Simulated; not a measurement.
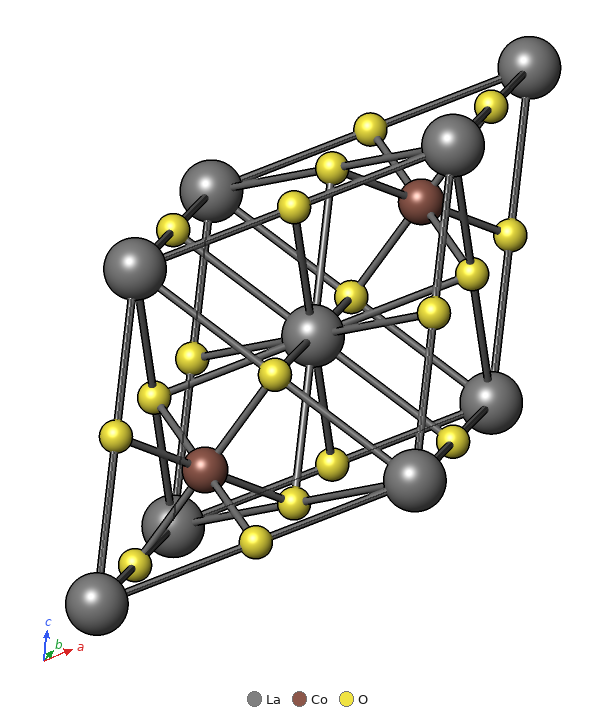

Structure drawing (ball-and-stick), viewed slightly off an axis. One simulation cell is outlined, and atoms on its boundary appear in each equivalent place.

```cif
data_structure
_symmetry_space_group_name_H-M 'P 1'
_symmetry_Int_Tables_number 1
_cell_length_a 5.3941
_cell_length_b 5.3941
_cell_length_c 5.3941
_cell_angle_alpha 60.000
_cell_angle_beta 60.000
_cell_angle_gamma 60.000
_cell_volume 110.98
loop_
_atom_site_label
_atom_site_type_symbol
_atom_site_fract_x
_atom_site_fract_y
_atom_site_fract_z
_atom_site_occupancy
La1 La 0.00000 0.00000 0.00000 1
La2 La 0.50000 0.50000 0.50000 1
Co1 Co 0.25000 0.25000 0.25000 1
Co2 Co 0.75000 0.75000 0.75000 1
O1 O 0.00000 0.50000 0.50000 1
O2 O 0.50000 0.00000 0.00000 1
O3 O 0.00000 0.50000 0.00000 1
O4 O 0.50000 0.00000 0.50000 1
O5 O 0.00000 0.00000 0.50000 1
O6 O 0.50000 0.50000 0.00000 1
```

Computational set-up: unnamed code, DFT, PAW plane waves, PBE+U, a cutoff energy of 420 eV, k-grid 5×5×5, Fermi-Dirac smearing of 0.02 eV, U_eff = 4.54 eV on Co d, collinear spins.

Question: Give the magnetic order and the moments.

Answer: In the lowest state found: ferromagnetic (within this cell). Site moments: 2 Co +2.0 μB. The net spin moment of the whole cell is 4.0 μB.

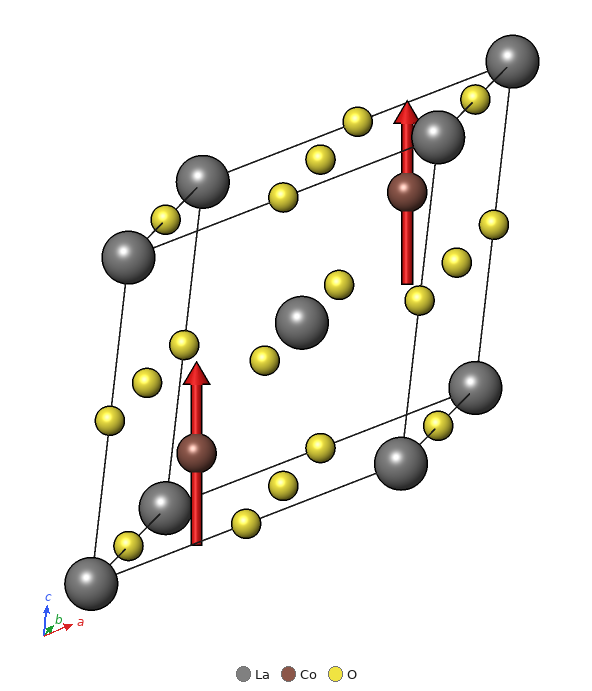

Arrows are the site magnetic moments above 0.25 μB (those induced on non-metal atoms are left out); longer means larger, and red and blue are up and down (without spin-orbit coupling the axis itself is arbitrary).

The structure is a structure as deposited in the Crystallography Open Database, scaled to 99.6 % of the listed volume; no relaxation was done. It was run through an electronic-structure code as a DFT input.

At this level of theory the cell isn't at rest (compressed, at 10 GPa), so its distances can differ from those at equilibrium, the more so the softer the solid, and its magnetic state may change on relaxation.

The run behind this (10 atoms in its input) took 2.5 min of wall time on 2 threads of Arm Neoverse V2, with a peak memory of 1.3 GiB. Launch command: `dft run input.yaml --threads 2 --pin off --max-ram 5120MiB --backend cpu --events-out ev --progress --plain --runs-dir out`. The host was shared with other jobs. The program was a development build.
